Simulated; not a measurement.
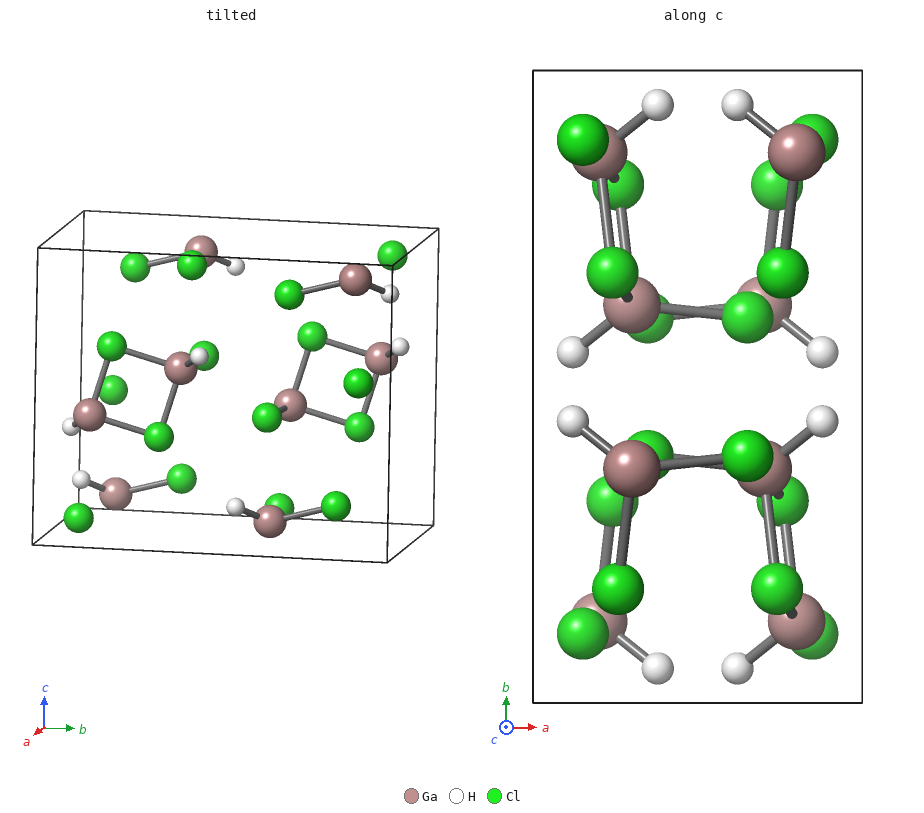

We look at a ball-and-stick model of the crystal slightly off an axis and along the c axis. The frame is the conventional unit cell; atoms at its boundary are shown with their periodic copies.

GaHCl2, space group C2/c (No. 15), a = 6.14 Å, b = 11.77 Å, c = 9.65 Å, α = 90.00°, β = 94.29°, γ = 90.00°.

Level of theory and settings: DFT, PBE, plane waves, PAW, a 420 eV plane-wave basis, k-points about 0.19 Å⁻¹ apart, Fermi-Dirac smearing of 0.02 eV, no spin polarisation.

> Does it come out as a metal, or with a gap?

An insulator at this level, with a gap of 4.76 eV, indirect; the smallest direct gap is 4.83 eV.

> State the hydrostatic pressure.

The computed pressure is 2.4 GPa (compressed: it would expand).

Its origin is a structure listed in the Materials Project. Earlier steps of the study may have refined or changed the cell and positions. It went into a calculation with the program.

Cost: the PBE band structure behind this (16 atoms in its input) took 8.3 s of wall time on one NVIDIA H100 GPU, with 2 threads of AMD EPYC 7R13 (Zen 3). The host was shared with other jobs. The program was a development build.
